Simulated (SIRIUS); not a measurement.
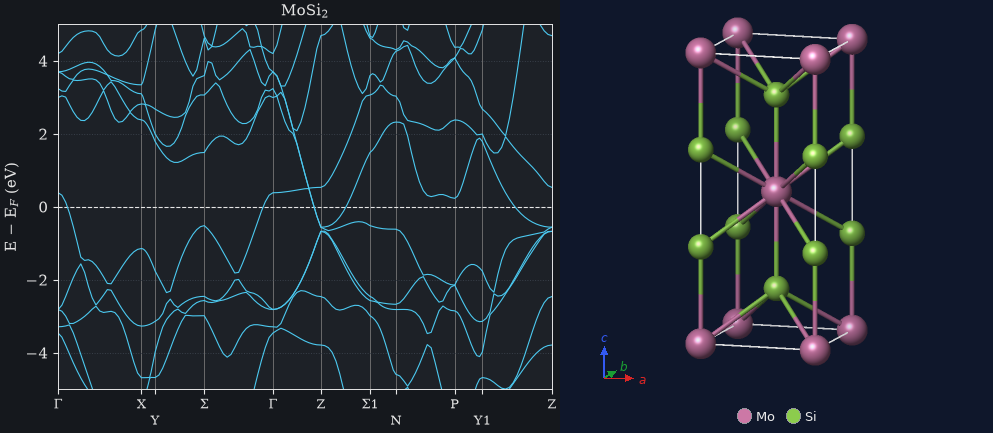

Band structure, beside the structure. Energies are counted from the Fermi level. The path runs straight from each named point to the next.

The material is MoSi2, space group I4/mmm (No. 139), 3 atoms in the primitive cell, cell squeezed; a = 3.157 Å, c = 7.755 Å (tetragonal axes).

SIRIUS; LDA, all-electron FP-LAPW, collinear spin, ferromagnetic start that ends with little or no moment, no spin-orbit coupling, 12×12×12 k mesh, Methfessel-Paxton smearing of 0.02 eV.

Metal, semiconductor or insulator?

A metal: 2 bands cross the Fermi level along this path.

On which lines of the path do bands cross the Fermi level?

Bands cross the Fermi level on Γ–X, Σ–Γ, Γ–Z, Z–Σ1 and Y1–Z, and not on X–Y, Y–Σ, Σ1–N, N–P and P–Y1.

Which levels at Z lie nearest to the Fermi level?

At Z the nearest levels lie 0.56 eV below and 0.53 eV above the Fermi level.

In reduced coordinates of the cell that was run, X is (0, 0, 0.5), Y is (−0.083, 0.083, 0.5), Σ is (−0.291, 0.291, 0.291), Z is (0.5, 0.5, −0.5), Σ1 is (0.291, 0.709, −0.291), N is (0, 0.5, 0), P is (0.25, 0.25, 0.25) and Y1 is (0.5, 0.5, −0.083).

Time and hardware: a run of the LDA band structure behind this (3 atoms in its input) took 5.7 min of wall time on one thread of Arm Neoverse V1. The host was shared with other jobs, which can slow a run.
